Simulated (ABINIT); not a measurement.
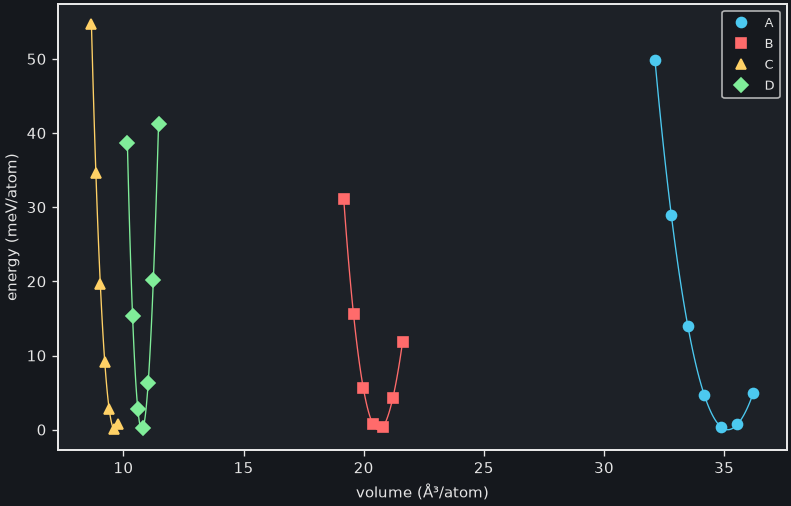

The picture above shows the energy against volume, with one curve for each compound, for LaSb, MgO, ScAs and TaN (all in space group Fm-3m (No. 225)). The labels are replaced by letters.

How it was computed, with ABINIT 10.8.3: plane-wave DFT, no spin polarisation; energies at scaled volumes of the given cell, shape and fractions fixed, counted from the fit's minimum, third-order Birch-Murnaghan fit. Level: PBE.

occupations Fermi–Dirac; smearing width 0.05 eV; potentials JTH PAW PBE v2.0.

**Which letter stands for which compound?**

A: LaSb; B: ScAs; C: MgO; D: TaN.

Caveats: pressures at fixed basis lie under the slope of the energies.

Timing: 4 timed runs behind this (PBE equation of state; inputs of 2 atoms) took 66 s to 3.1 min of wall time each, on one thread of various Arm Neoverse and Intel Xeon processors. The hosts were shared with other jobs.
